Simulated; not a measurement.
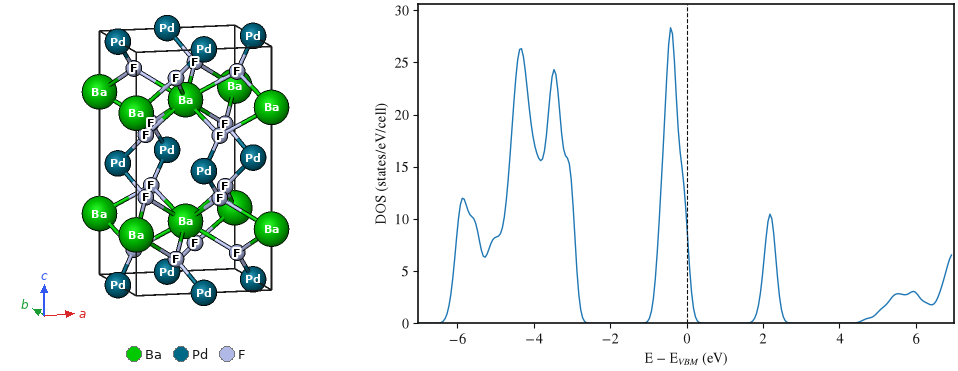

Density of states, beside the structure. Energies are counted from the top of the valence band. The curve is built from the levels of the k mesh with Gaussians 0.3 eV wide, which also blur the band edges.

The material is BaPdF$_{4}$, space group I4/mcm, 12 atoms in the cell.

DFT, r2SCAN+rVV10, plane waves, PAW, no spin polarisation, 6×6×6 k mesh, 500 eV cutoff.

Is there a gap at the Fermi level, and how wide?

Answer. There is a gap; over the k points computed it is 1.90 eV (direct among those points).

How wide is the upper valence band?

Answer. The upper group of valence states starts about 0.8 eV under the valence-band top, with a gap beneath it; it holds about 16 electrons a cell.

Timing: the r2SCAN+rVV10 single point behind this (12 atoms in its input) took 27 s (wall time) on 4 threads of Arm Neoverse V1, with a peak memory of 1.8 GiB. The host was shared with other jobs. The program was a development build.
